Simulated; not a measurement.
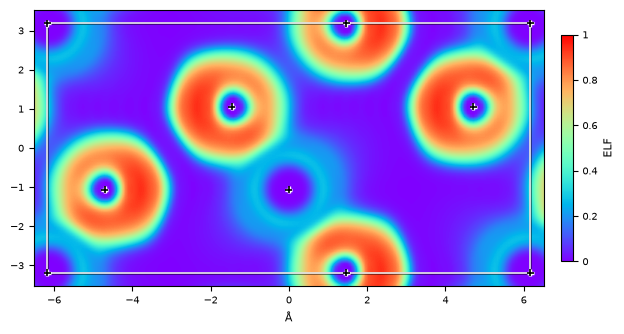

The ELF on a plane through atoms (crosses mark nuclei in the plane).

Level of theory: DFT PBE+D3(BJ), scalar-relativistic, plane waves, PAW.

Candidates:
A. SnS2, a = 3.68 Å, b = 3.68 Å, c = 12.34 Å, α = 90.00°, β = 90.00°, γ = 120.00°. Space group P6₃mc; a cell that goes back to a database of computed crystals (as listed there, or changed since), not necessarily the ambient phase.
B. TiCl3, a = 5.95 Å, b = 5.95 Å, c = 5.89 Å, α = 90.00°, β = 90.00°, γ = 120.00°. Space group P-31m; a cell that goes back to a database of computed crystals (as listed there, or changed since), not necessarily the ambient phase; spin-polarised.
C. C, a = 2.46 Å, b = 2.46 Å, c = 6.74 Å, α = 90.00°, β = 90.00°, γ = 120.00°. Space group P6₃/mmc.

**Which system is this?**

Candidate A: SnS2 on the (110) plane of the conventional cell, which holds Sn and S. Sn–S (2.58 Å): the ELF peaks at about 0.85 in the valence shell of S, 0.8 Å from its nucleus, and is about 0.55 at the midpoint.

Wall times: PBE+D3(BJ) single point (6 atoms), 47 s on one thread; PBE+D3(BJ) cell relaxation (2 runs, 4 to 8 atoms), 53 to 77 s each on 1 to 2 threads. They ran on Arm Neoverse V2 or Intel Xeon at 2.7 GHz. Each time covers all that its run computed. The hosts were shared with other jobs. The program was a development build.
